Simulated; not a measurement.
# Al$_{2}$Cu: what the fields show

```
Al Cu
1.0
     0.00000    0.00000    5.70265
     0.00000    8.17606    0.00000
    -4.08803    0.00000    0.00000
Al Cu
8 4
Direct
  0.00000 0.25306 0.50000
  0.50000 0.75306 0.50000
  0.00000 0.74694 0.50000
  0.50000 0.24694 0.50000
  0.00000 0.00000 0.00000
  0.50000 0.50000 0.00000
  0.00000 0.50000 0.00000
  0.50000 0.00000 0.00000
  0.25000 0.75000 0.00000
  0.75000 0.25000 0.00000
  0.25000 0.25000 0.00000
  0.75000 0.75000 0.00000
```

Space group Cmmm; a cell that goes back to a database of computed crystals (as listed there, or changed since), not necessarily the ambient phase; computed without spin polarisation.

The calculation used DFT r2SCAN, scalar-relativistic, plane waves, PAW.

In a PAW calculation such maps are meaningful between the atoms, not at the nuclei.

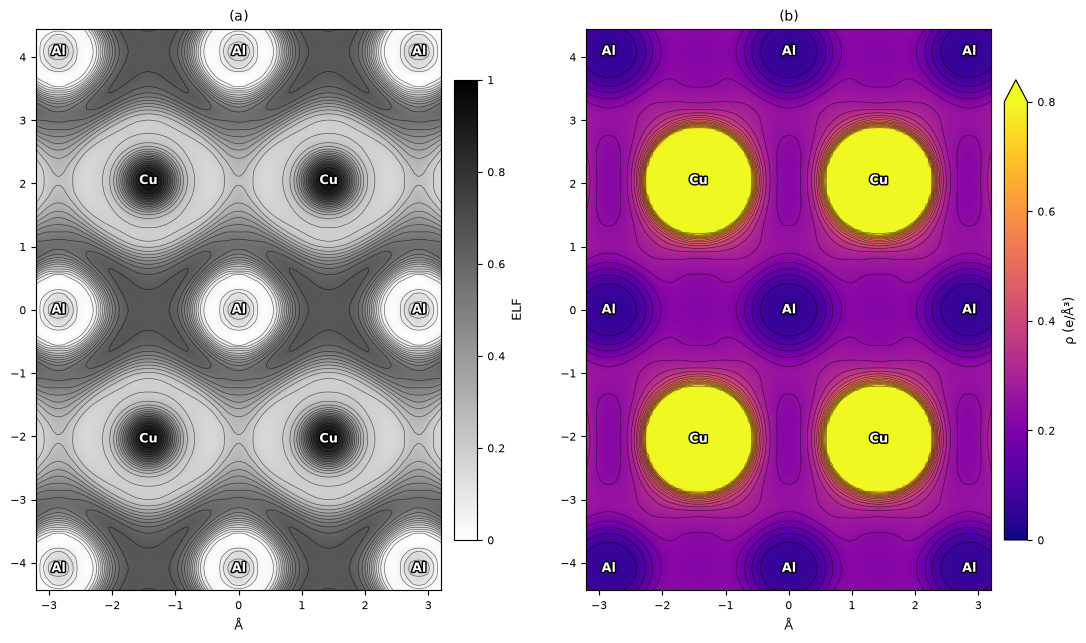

Figure 1. (a) ELF; (b) valence electron density on the (010) plane of the conventional cell.

**Interpret the plot.**

The section cuts through Al and Cu sites. Al–Cu (2.49 Å): ρ is about 0.31 e/Å³ halfway; the ELF peaks at about 0.60 between the atoms. Al–Al (2.85 Å): the density is about 0.21 e/Å³ at the midpoint; the ELF peaks at about 0.65 between the atoms. Cu–Cu (2.85 Å): ρ is about 0.22 e/Å³ halfway; the ELF is about 0.25 at the midpoint (no localised pair shows between them). Between the atoms the lowest density in this plane is 0.21 e/Å³. The features right at Cu lie inside the PAW spheres, where the map follows smoothed inner orbitals and isn't to be read closely.

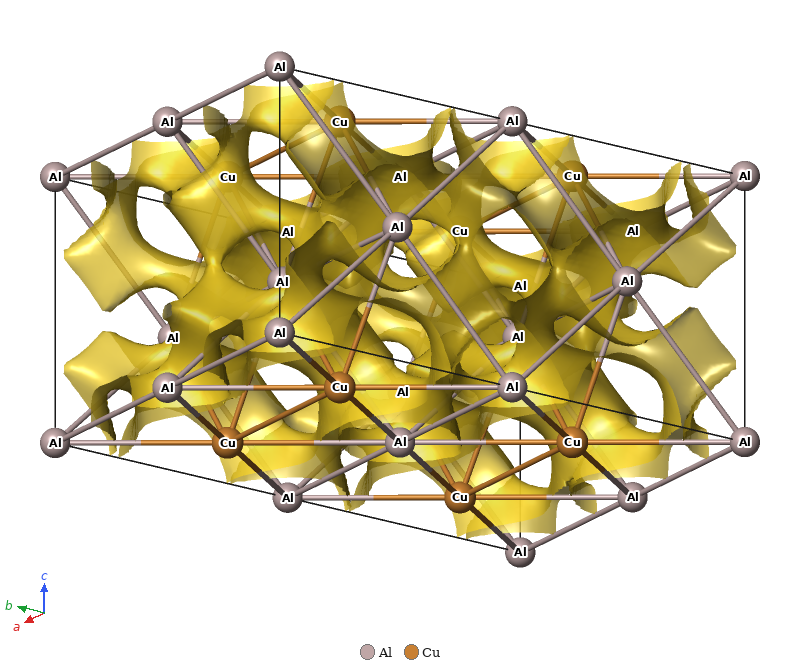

Figure 2. Isosurface of the ELF at 0.55 (yellow), seen at an oblique angle. Core shells and regions of very low density are left out. Sticks mark near contacts.

**Where are the electrons localised?**

The ELF exceeds this value in one network that runs through the whole crystal, counted in one cell of 12 atoms. Any copies at cell faces, edges or corners count once.

**Does the calculation give a band gap?**

It is metallic or semimetallic at this level of theory: no gap opens.

Timing: the r2SCAN single point behind this (6 atoms in its input) took 15 s of wall time on 2 threads of AMD EPYC 9R45 (Zen 5), with a peak memory of 1 GiB. Launch command: `dft run input.yaml --threads 2 --pin off --max-ram 5120MiB --backend cpu --events-out ev --progress --plain --runs-dir out`. The host was shared, so the time is rough. The program was a development build.
